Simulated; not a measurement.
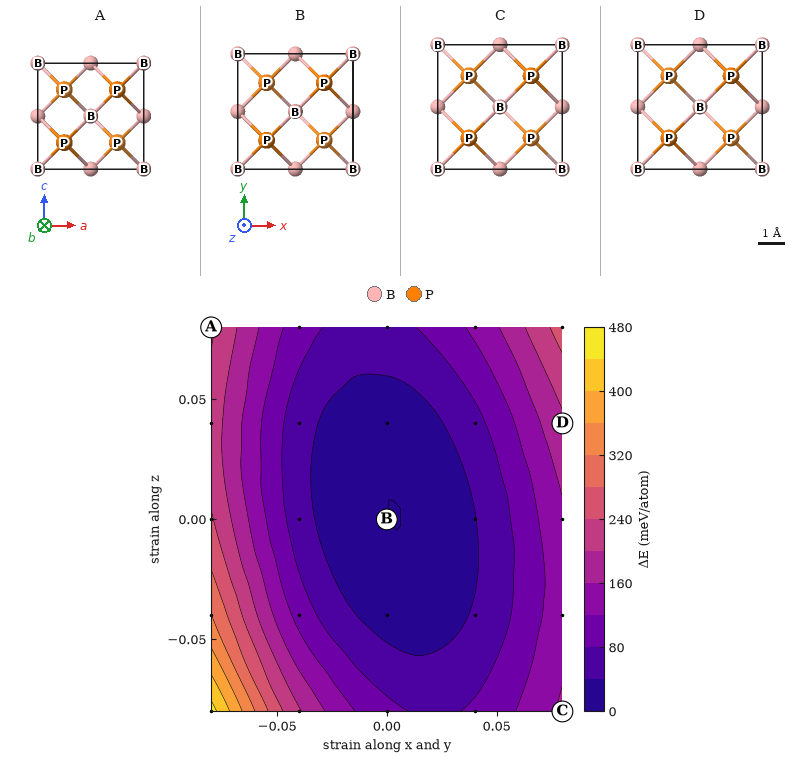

A scan of crystalline BP (F-43m): the cell is strained equally along x and y and separately along z, with the atoms kept at their fractional coordinates. x, y and z are the Cartesian axes of the input. The map is interpolated between the computed points (dots). The lettered frames are marked on it. Style: ball-and-stick. Shown: the conventional cell (4 times the calculation's cell), along the b axis. Lengths and directions refer to the drawn axes.

Method: DFT PBE, scalar-relativistic, plane waves, PAW. Set-up: plane-wave cutoff 420 eV; k-point mesh 10 × 10 × 10; occupations gaussian; smearing width 0.05 eV; no spin polarisation. Energies (free energies at the smearing named) are counted from the cell as listed in its source, which wasn't relaxed.

Q: Where is the lowest point of the map, and what else does it tell?

A: In pairs of (strain along x and y; strain along z): the lowest computed point lies at (0.000, 0.000) (0 meV/atom), the highest at (−0.080, −0.080) (456 meV/atom). The valley is tilted: raising the in-plane strain is made harder by raising the strain along z. Over the ranges scanned the energy rises more along the first axis, the in-plane strain. The pressure runs from −23.4 GPa at (0.080, 0.080) to 67.1 GPa at (−0.080, −0.080). The band gap on the mesh, 1.24 eV in the reference, closes at 5 of the 25 computed points. The frames lie at A (−0.080, 0.080): 246 meV/atom, B (0.000, 0.000): 0 meV/atom, C (0.080, −0.080): 167 meV/atom, D (0.080, 0.040): 192 meV/atom.

Cost: 25 of the runs behind this (PBE single point; inputs of 2 atoms) needed 1 to 2.9 s of wall time each (median 2 s), on one thread of Arm Neoverse V2. Launch command: `dft run input.yaml --threads 1 --pin off --max-ram 2560MiB --backend cpu --events-out ev --progress --plain --runs-dir out`. The hosts were shared, and the program was a development build.
